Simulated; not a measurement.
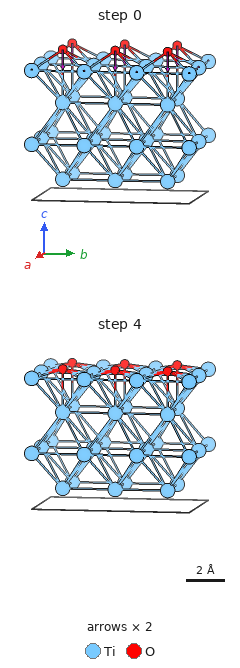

The structure of a slab of composition Ti4O (cut from the Fm-3m phase) before (top) and after (bottom) a constrained relaxation, at one scale. The purple arrows give the displacements, 2 times their true length.

A ball-and-stick model of the 2 × 3 repeat of the cell, outlined in the plane, without the vacuum, seen slightly off an axis.

Case: O put over a Ti atom of a lower plane. The slab is the (1 0 0) face of Ti with O on it. 2 atoms are held fixed.

The calculation used an electronic-structure code, DFT PBEsol, scalar-relativistic, plane waves, PAW.

Input file:
```yaml
crystal:
  lattice:
    - [2.8679135958, 0.0, 0.0]
    - [0.0, 2.8679135958, 0.0]
    - [0.0, 0.0, 25.0837634544]
  atoms:
    - { symbol: Ti, position: [0.5, 0.5, 0.3388646212] }
    - { symbol: Ti, position: [0.0, 0.0, 0.4197105897] }
    - { symbol: Ti, position: [0.5, 0.5, 0.5045747292] }
    - { symbol: Ti, position: [0.0, 0.0, 0.579220464] }
    - { symbol: O, position: [0.5, 0.5, 0.61908689] }
basis:
  ecutwfc: 420
kpoints:
  mp_grid: { grid: [10, 10, 1] }
hamiltonian:
  xc: pbesol
scf:
  occupations: { method: gaussian, width: 0.1 }
output:
  forces: true
  eigenvalues: true
  write_density: true
  write_potential: true
  elf: true
  volumetric_format: npy
relax:
  adjacent_minimum: "off"
  f_tol: 0.03
  max_steps: 70
  constraints: [{ sites: [0, 1] }]
efield:
  axis: 3
  dipole_correction: true
  ramp_width: 0.04
```

Command:
```bash
dft run input.yaml --threads 1 --pin off --max-ram 2560MiB --backend cpu --events-out ev --progress --plain --runs-dir out
```

Describe what moved and what it gained.

Answer. O5 moves most: 0.57 Å along the normal (−c). By element the largest moves are O 0.57 Å, Ti 0.06 Å. The cell stays as it was. Some distances before and after: Ti3–O5 2.872 → 2.332 Å, Ti4–O5 2.261 → 2.061 Å, Ti3–Ti4 2.760 → 2.825 Å, Ti2–Ti3 2.940 → 2.916 Å. Among the angles between lasting bonds that change: Ti4–O5–Ti4 127.5° → 159.6°, Ti4–O5–Ti4 78.7° → 88.2°. Over 4 geometry steps the energy falls by 1.441 eV per cell of the calculation. The largest force component left free by the constraints goes from 4.8 to 0.0053 eV/Å.

Limits of the set-up: the periodic images lie only 2.9 Å apart, so the values are limited by the cell's size.

Timing: the PBEsol relaxation behind this (5 atoms in its input) took 1.7 min of wall time on one thread of Intel Xeon Platinum 8375C (Ice Lake), with a peak memory of 0.51 GiB. The host was shared, so the time is rough. The program was a development build.
